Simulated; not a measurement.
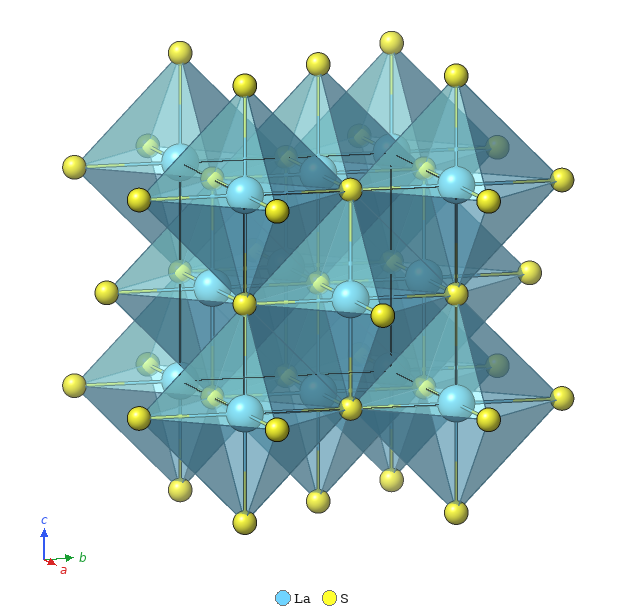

View slightly off an axis, drawn as a polyhedral model. Lines trace the edges of the conventional unit cell. Some neighbours outside the box are added. Cell: a = 5.71 Å, b = 5.71 Å, c = 5.71 Å, α = 90.00°, β = 90.00°, γ = 90.00°.

Shown is a structure as deposited in the Crystallography Open Database, scaled to 96.2 % of the listed volume, as it stood before any relaxation. A calculation with the program used it as input.

> What can be read from this drawing?

Its composition is LaS. The symmetry is that of Fm-3m (No. 225), on a face-centred cubic lattice. Type of structure: rock salt (NaCl type). With Z = 4, the cell contains 4 La, 4 S. The polyhedra are LaS6 octahedra; they share corners and edges. Each La has six S in an octahedral arrangement at about 2.9 Å. Each S atom is coordinated by six La in an octahedral arrangement at about 2.9 Å.

Level of theory and settings: unnamed code, DFT, PAW plane waves, LDA, spin-orbit, plane-wave cutoff 420 eV, k-points about 0.19 Å⁻¹ apart, Fermi-Dirac smearing of 0.1 eV, no moments seeded, so the run stays non-magnetic, spinor wavefunctions.

> Metal or not?

No gap: in this calculation bands cross the Fermi level.

> How are the electrons shared out in a Bader analysis?

La +1.44 e; S -1.44 e.

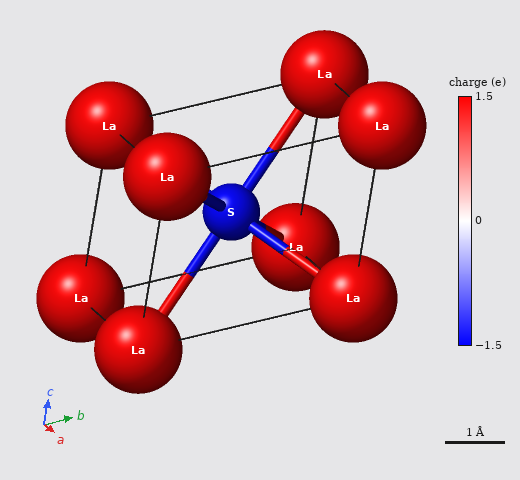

The atoms coloured by those charges. The run's cell of 2 atoms is drawn, so axes and origin can differ from the first picture.

> Does the calculation find this structure at rest?

No. All forces vanish to within 0.01 eV/Å. The pressure is 3.0 GPa, so the cell would expand.

Time and hardware: the run behind this (2 atoms in its input) took 9.9 s (wall time) on 2 threads (processor not recorded). The program was a development build.
